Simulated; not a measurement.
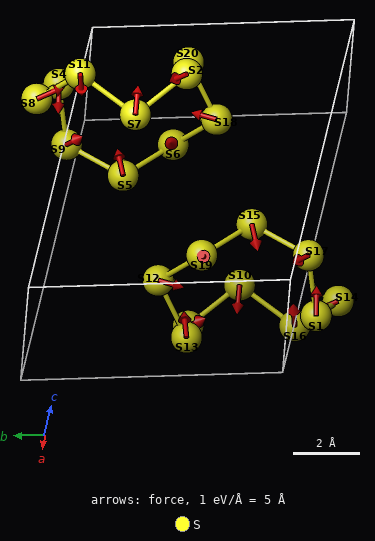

Starting geometry of crystalline S (built on the database structure type) with the computed forces as red arrows. Style: ball-and-stick. Shown: the cell of the calculation, from a free direction.

The calculation used DFT, r2SCAN+rVV10, plane waves, PAW.

The input:
```yaml
crystal:
  lattice:
    - [6.3212350794, -5.0950871015, -0.0826406131]
    - [6.3212350794, 5.0950871015, -0.0826406131]
    - [-2.4431721476, 0.0, 7.8277207331]
  atoms:
    - { symbol: S, position: [0.7469871631, 0.9098446752, 0.1246781246] }
    - { symbol: S, position: [0.987928096, 0.5921176975, 0.8043750567] }
    - { symbol: S, position: [0.012071904, 0.4078823025, 0.1956249433] }
    - { symbol: S, position: [0.2530128369, 0.0901553248, 0.8753218754] }
    - { symbol: S, position: [0.3891521094, 0.7642391974, 0.5623097588] }
    - { symbol: S, position: [0.5428067701, 0.6097386988, 0.731080166] }
    - { symbol: S, position: [0.9098446752, 0.7469871631, 0.6246781246] }
    - { symbol: S, position: [0.0058253492, 0.1468888217, 0.7317296336] }
    - { symbol: S, position: [0.4078823025, 0.012071904, 0.6956249433] }
    - { symbol: S, position: [0.0901553248, 0.2530128369, 0.3753218754] }
    - { symbol: S, position: [0.8531111783, 0.9941746508, 0.7682703664] }
    - { symbol: S, position: [0.6097386988, 0.5428067701, 0.231080166] }
    - { symbol: S, position: [0.7642391974, 0.3891521094, 0.0623097588] }
    - { symbol: S, position: [0.9941746508, 0.8531111783, 0.2682703664] }
    - { symbol: S, position: [0.6108478906, 0.2357608026, 0.4376902412] }
    - { symbol: S, position: [0.1468888217, 0.0058253492, 0.2317296336] }
    - { symbol: S, position: [0.5921176975, 0.987928096, 0.3043750567] }
    - { symbol: S, position: [0.3902613012, 0.4571932299, 0.768919834] }
    - { symbol: S, position: [0.4571932299, 0.3902613012, 0.268919834] }
    - { symbol: S, position: [0.2357608026, 0.6108478906, 0.9376902412] }
kpoints:
  mp_grid: { grid: [4, 4, 4] }
hamiltonian:
  xc: r2scan
  dispersion: rvv10
scf:
  occupations: { method: fermi_dirac, width: 0.02 }
relax:
  f_tol: 0.005
  cell: {}
```

Q: What follows when this structure is relaxed?

A: It isn't relaxed: the largest force vector, on S atoms, is 0.20 eV/Å. The final displacements follow the starting forces only in part (cosine between the two patterns 0.42). The largest moves relative to the cell, 0.048 Å, are those of S1, S4, S7 and S10. S4 goes roughly along [1 −1 −3]. The drawn cell changes as follows: a = b 8.119 → 8.135 Å (+0.2 %), c 8.200 → 8.220 Å (+0.2 %), α 104.0° → 103.7°, β 104.0° → 103.7°, γ 77.7° → 77.9°; the volume changes by +0.9 %. Some distances before and after: S14–S16 2.044 → 2.031 Å, S15–S17 2.062 → 2.050 Å, S12–S19 2.046 → 2.035 Å, S12–S13 2.094 → 2.087 Å. The space group stays C2/c (No. 15). The energy falls by 24.0 meV per cell of the calculation in 6 accepted moves (9 points after the start). The largest force component goes from 0.2 to 0.004 eV/Å. Pressure: −0.57 GPa at the start and −0.01 GPa at the end. The line search rejected the trial steps at points 3, 5 of the run, counted from 0. At 1 point the geometry stayed and the basis and grid were re-selected for the new cell (energy shift of 0.5 meV per cell of the calculation at most each time). The run took 43 s on 1 × NVIDIA H100 80GB HBM3 with 2 threads of AMD EPYC 7R13 Processor (Zen 3), on a shared host, peak memory 1.4 GiB.
